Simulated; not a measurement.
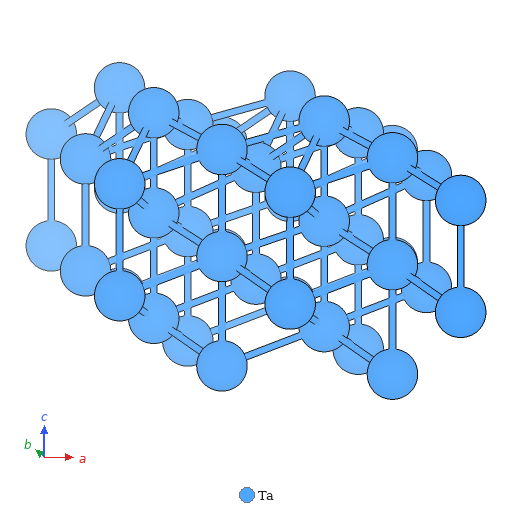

System: K on a slab of content Ta. The picture shows the clean slab (repeated in the plane, vacuum cut away).

Structure:
```
CELL_PARAMETERS angstrom
4.63940 0.00000 0.00000
-2.31970 4.01780 0.00000
0.00000 0.00000 23.62900
ATOMIC_POSITIONS crystal
Ta 0.66667 0.33333 0.35973
Ta 0.33333 0.66667 0.39980
Ta 0.00000 0.00000 0.43988
Ta 0.66667 0.33333 0.47996
Ta 0.33333 0.66667 0.51569
Ta 0.00000 0.00000 0.56283
Ta 0.66667 0.33333 0.59753
Ta 0.33333 0.66667 0.62575
```

Method: energy and height of an adatom over a grid of places on the top face of the given rigid slab, only its height relaxed, places count in fractions of the surface's own cell from its highest atom, energies count from the lowest place, plane waves with PAW datasets, Γ-centred k mesh. Level: PBEsol, no spin polarisation.

```json
{"setting": "wave cutoff", "value": "420 eV"}
{"setting": "k mesh", "value": "6×6×1"}
{"setting": "occupations", "value": "Gaussian"}
{"setting": "smearing width", "value": "0.1 eV"}
{"setting": "boundary", "value": "dipole corrected"}
{"setting": "surface cell", "value": "(1, 1)"}
```

Describe the result: the energy of the adatom over the surface cell, seen from above.

The lowest grid place is (0.667, 0.333) in fractions of the surface cell, with the adatom 2.36 Å high; the highest is (0, 0), 0.67 eV above it, at a height of 3.42 Å. The adsorption energy at the lowest place is −1.83 eV, counted from the clean slab and the free adsorbate.

Energy above the lowest place (eV); rows: first fraction, columns: second fraction:
```csv
,0,0.167,0.333,0.5,0.667,0.833
0,0.67,0.60,0.40,0.25,0.40,0.60
0.167,0.60,0.60,0.48,0.33,0.33,0.48
0.333,0.40,0.44,0.40,0.33,0.30,0.33
0.5,0.25,0.17,0.17,0.25,0.33,0.33
0.667,0.40,0.17,0.00,0.17,0.40,0.48
0.833,0.60,0.44,0.17,0.17,0.44,0.60
```

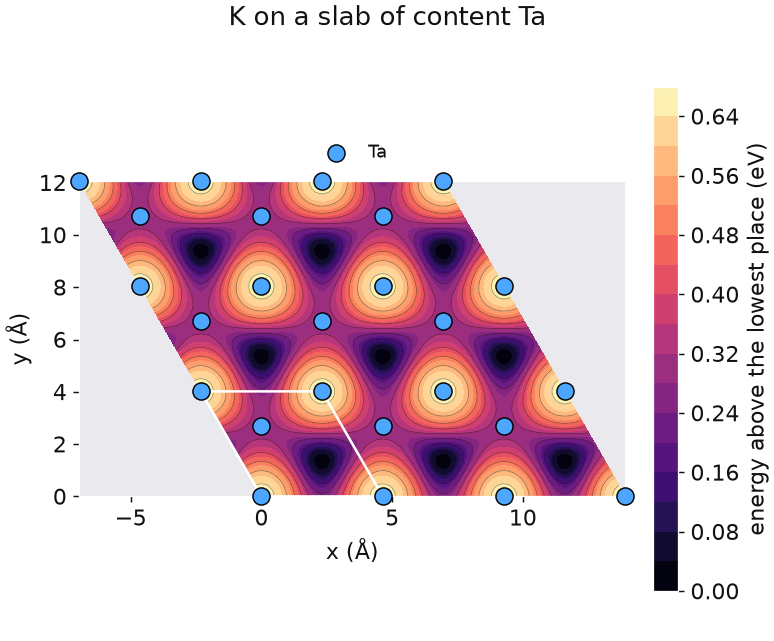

The map is interpolated from a 6×6 grid and repeated; circles mark the atoms within 1 Å of the top, the white lines the surface cell, whose origin is the highest atom.

Note: coarse k mesh; xc potential rough in thin density.

Timing: 11 timed runs behind this (PBEsol relaxation; inputs of 8 to 9 atoms) took 46 s to 3.3 min of wall time each (median 1.9 min), on 2 to 4 threads of Arm Neoverse N1 or Arm Neoverse V2. Launch command of the longest: `dft run input.yaml --threads 2 --pin off --max-ram 5120MiB --backend cpu --events-out ev --progress --plain --runs-dir out`. The hosts were shared, so the times are rough. The program was a development build.
